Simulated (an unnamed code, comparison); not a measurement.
System: ZrSi₂, space group Cmcm (No. 63).

Computed with the unnamed code: density functional and related methods for the ideal system with static nuclei, beside a published experiment.

The measurement: crystalline phase, literature value.

What does the calculation give for the density by several levels of theory beside the measured value? The cases: LDA; PBE; PBE+D3(BJ); PBEsol; r2SCAN.

The measured value is 4.883 g/cm³. Nearest: r2SCAN. From nearest to farthest: r2SCAN 4.870 (−0.3 %); PBE 4.857 (−0.5 %); PBEsol 5.003 (+2.4 %); PBE+D3(BJ) 5.045 (+3.3 %); LDA 5.092 (+4.3 %) (values in g/cm³). The measurement lies within the span of the levels.

```csv
source,density (g/cm³)
LDA,5.092
PBE,4.857
PBE+D3(BJ),5.045
PBEsol,5.003
r2SCAN,4.870
measured,4.883
```

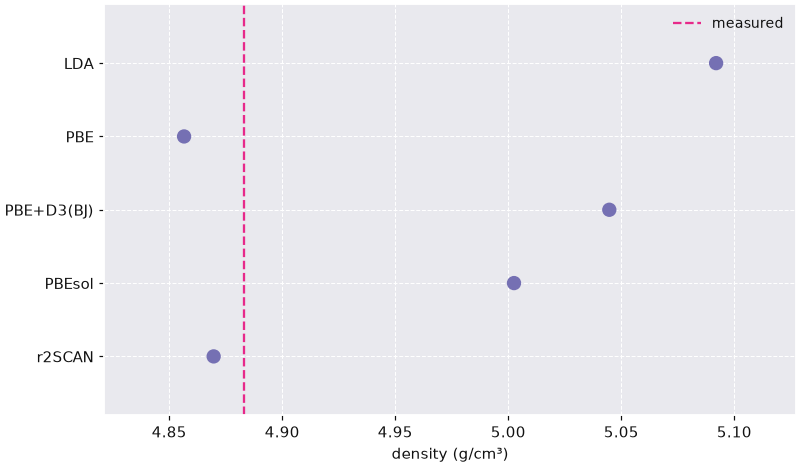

Note: measured value quoted from an earlier experiment; about the measurement: literature value cited for comparison; temperature not stated; about the measurement and the calculation: same quantity of the same crystalline phase; the literature value is presumably at room temperature, the computed one for static nuclei.

Time and hardware: 6 of the runs behind this (unnamed code; inputs of 6 atoms) took 8.4 s to 7 min of wall time each (median 3.5 min), on 2 threads of Intel Xeon at 2.5 GHz (Skylake/Cascade Lake). The hosts were shared with other jobs. The unnamed code was a development build.
